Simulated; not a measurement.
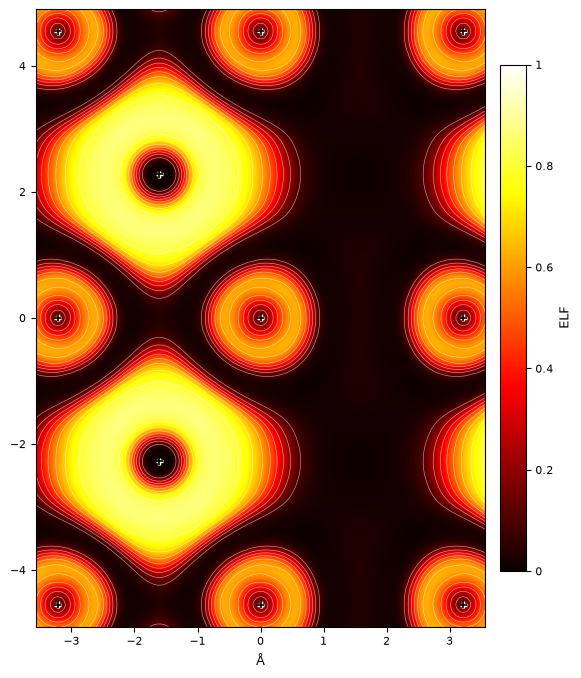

The electron localisation function on a plane through atoms (crosses mark nuclei in the plane).

Method: DFT PBE, scalar-relativistic, plane waves, PAW.

Candidates:
A. Na₂S, a = 6.43 Å, b = 6.43 Å, c = 6.43 Å, α = 90.00°, β = 90.00°, γ = 90.00°. Space group Fm-3m; changed on purpose from its base cell (volume × 0.94).
B. YZn, a = 3.58 Å, b = 3.58 Å, c = 3.58 Å, α = 90.00°, β = 90.00°, γ = 90.00°. Space group Pm-3m; computed without spin polarisation.
C. ScCuS₂, a = 3.75 Å, b = 3.75 Å, c = 6.02 Å, α = 90.00°, β = 90.00°, γ = 120.00°. Space group P3m1; computed without spin polarisation.

Which system is this?

Candidate A: Na₂S on the (011) plane of the conventional cell, which holds Na and S. Na–S (2.79 Å): the ELF peaks at about 0.85 in the valence shell of S, 0.9 Å from its nucleus, and falls to about 0 next to Na: a closed-shell, largely ionic contact.

Wall time of the runs: PBE single point (2 runs, 2 to 3 atoms), 2.4 to 18 s each; PBE cell relaxation (4 atoms), 1.7 min. They ran on one thread of Arm Neoverse V1. The times give a sense of scale, and aren't a controlled comparison. The hosts were shared, so the times are rough. The program was a development build.
